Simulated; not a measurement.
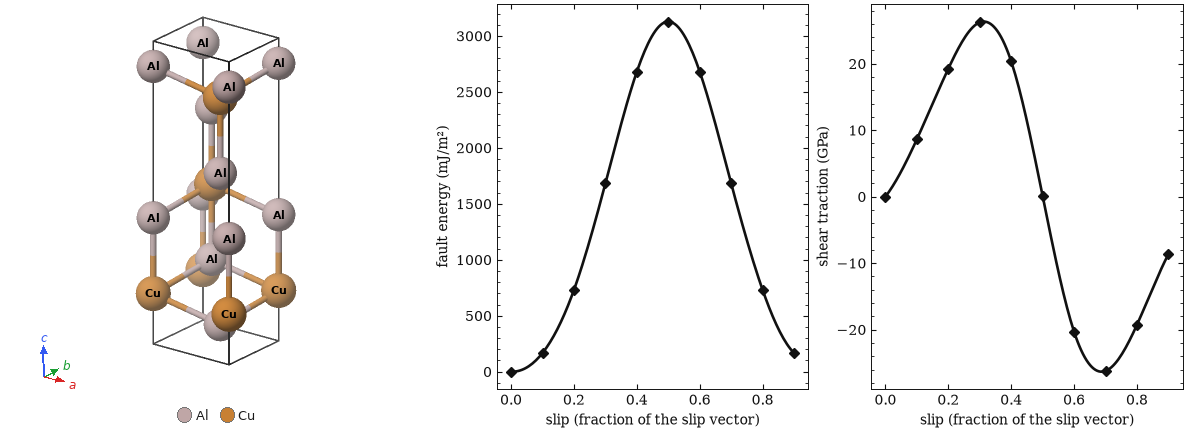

Calculation: rigid slide of a crystal across a plane by tilting cell vector c, one fault a cell, unrelaxed, by plane-wave density functional theory with PAW datasets, free energies less that of the undisturbed cell; scalar-relativistic. Level: r2SCAN, no spin polarisation.

wave cutoff 500 eV; k mesh 13×13×5; occupations Gaussian; smearing width 0.15 eV; k shift (0, 0, 0) (mesh steps); start relaxed; height of the cut 0 (fraction of cell vector c); slip vector (1, 1) (multiples of cell vectors a and b).

Starting cell:
```xyz
9
Lattice="-2.0274 2.0274 -2.8670 -2.0274 -2.0274 2.8670 0.0000 8.1094 5.7340" Properties=species:S:1:pos:R:3 pbc="T T T"
Al    0.0000    7.4335    5.2560
Al   -2.0274    1.3514    2.3891
Al   -2.0274    5.4062    2.3891
Al   -2.0274    5.4062    5.2560
Al   -2.0274    1.3514   -0.4779
Al    0.0000    3.3788    2.3891
Cu   -2.0274    7.4335    3.8226
Cu    0.0000    1.3514    0.9556
Cu   -2.0274    3.3788    3.8226
```

Figure. Fault energy and shear traction against slip for Al₂Cu, space group Fm-3m (No. 225). The cell is drawn beside the plot.

The points at slip 0.6, 0.7, 0.8 and 0.9 follow from computed ones by symmetry.

The highest fault energy among the points, a lower bound to the barrier to rigid slip along this vector, is 3130 mJ/m² at slip 0.5; no local minimum, hence no metastable fault, shows among the points. The shear traction goes from 0.00 GPa at slip 0.0 to −8.64 GPa at 0.9, not monotonically, with a high of 26.22 GPa at 0.3 and a low of −26.22 GPa at 0.7. The spacing at cut is 1.66 Å.

Time and hardware: 6 of the runs behind this (r2SCAN single point; inputs of 9 atoms) needed 61 s to 1.7 min of wall time each (median 90 s), on 2 threads of virtual AMD Turin (Zen 5). Launch command: `dft run input.yaml --threads 2 --pin off --max-ram 5120MiB --backend cpu --events-out ev --progress --plain --runs-dir out`. The hosts were shared, so the times are rough. The program was a development build.
